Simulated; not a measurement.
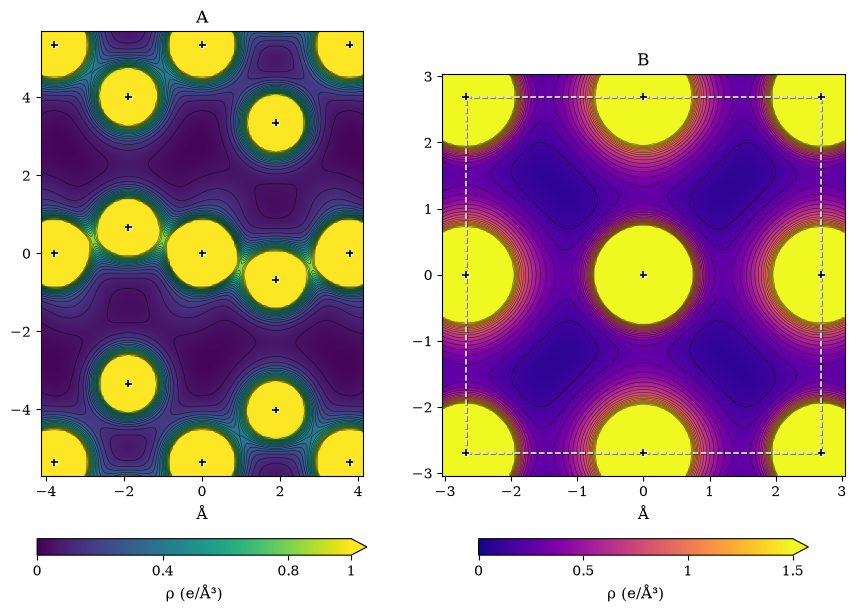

The valence electron density of 2 systems, each on a plane through atoms (crosses mark nuclei in the plane).

Theory: DFT r2SCAN, scalar-relativistic, plane waves, PAW.

System 1: MnSe, the (001) plane of the conventional cell. Space group Fm-3m; computed pressure about 4 GPa in this cell; spin-polarised.

```cif
data_structure
_symmetry_space_group_name_H-M 'P 1'
_symmetry_Int_Tables_number 1
_cell_length_a 5.3818
_cell_length_b 5.3818
_cell_length_c 5.3818
_cell_angle_alpha 90.000
_cell_angle_beta 90.000
_cell_angle_gamma 90.000
_cell_volume 155.88
loop_
_atom_site_label
_atom_site_type_symbol
_atom_site_fract_x
_atom_site_fract_y
_atom_site_fract_z
_atom_site_occupancy
Mn1 Mn 0.00000 0.00000 0.00000 1
Mn2 Mn 0.50000 0.50000 0.00000 1
Mn3 Mn 0.50000 0.00000 0.50000 1
Mn4 Mn 0.00000 0.50000 0.50000 1
Se1 Se 0.50000 0.00000 0.00000 1
Se2 Se 0.00000 0.50000 0.00000 1
Se3 Se 0.00000 0.00000 0.50000 1
Se4 Se 0.50000 0.50000 0.50000 1
```

System 2: Nb₂Sn₂O₇, the (11̄0) plane of the calculation cell. Space group Fd-3m; a cell that goes back to a database of computed crystals (as listed there, or changed since), not necessarily the ambient phase; computed pressure about −4 GPa in this cell.

```yaml
crystal:
  lattice:
    - [0.00000, 5.35110, 5.35110]
    - [5.35110, 0.00000, 5.35110]
    - [5.35110, 5.35110, 0.00000]
  atoms:
    - { symbol: Nb, position: [0.12500, 0.12500, 0.12500] }
    - { symbol: Nb, position: [0.62500, 0.12500, 0.12500] }
    - { symbol: Nb, position: [0.12500, 0.12500, 0.62500] }
    - { symbol: Nb, position: [0.12500, 0.62500, 0.12500] }
    - { symbol: Sn, position: [0.62500, 0.62500, 0.12500] }
    - { symbol: Sn, position: [0.62500, 0.62500, 0.62500] }
    - { symbol: Sn, position: [0.12500, 0.62500, 0.62500] }
    - { symbol: Sn, position: [0.62500, 0.12500, 0.62500] }
    - { symbol: O, position: [0.06227, 0.43773, 0.06227] }
    - { symbol: O, position: [0.06227, 0.06227, 0.43773] }
    - { symbol: O, position: [0.81227, 0.18773, 0.81227] }
    - { symbol: O, position: [0.06227, 0.43773, 0.43773] }
    - { symbol: O, position: [0.18773, 0.81227, 0.18773] }
    - { symbol: O, position: [0.43773, 0.06227, 0.06227] }
    - { symbol: O, position: [0.18773, 0.18773, 0.81227] }
    - { symbol: O, position: [0.18773, 0.81227, 0.81227] }
    - { symbol: O, position: [0.75000, 0.75000, 0.75000] }
    - { symbol: O, position: [0.81227, 0.18773, 0.18773] }
    - { symbol: O, position: [0.43773, 0.43773, 0.06227] }
    - { symbol: O, position: [0.81227, 0.81227, 0.18773] }
    - { symbol: O, position: [0.50000, 0.50000, 0.50000] }
    - { symbol: O, position: [0.43773, 0.06227, 0.43773] }
```

Match each panel to its system.

Answer. Panel A is system 2, Nb₂Sn₂O₇: the plane holds Nb, Sn and O. Nb–O (2.01 Å): ρ is about 0.84 e/Å³ halfway. Panel B is system 1, MnSe: the plane holds Mn and Se. Mn–Se (2.69 Å): ρ is about 0.31 e/Å³ halfway, with its minimum of 0.27 e/Å³ about 1.2 Å from Mn.

Cost: of two timed runs behind this (inputs of 2 to 22 atoms), the shorter took 33 s of wall time and the longer 61 s, on 2 to 8 threads of AMD EPYC 7R13 (Zen 3) or Intel Xeon Platinum 8259CL (Skylake/Cascade Lake). Of these: r2SCAN single point, 61 s on 8 threads. Launch command of the longer: `dft run input.yaml --threads 8 --pin off --max-ram 22528MiB --backend cpu --events-out ev --progress --plain --runs-dir out`. The hosts were shared, so the times are rough. The program was a development build.
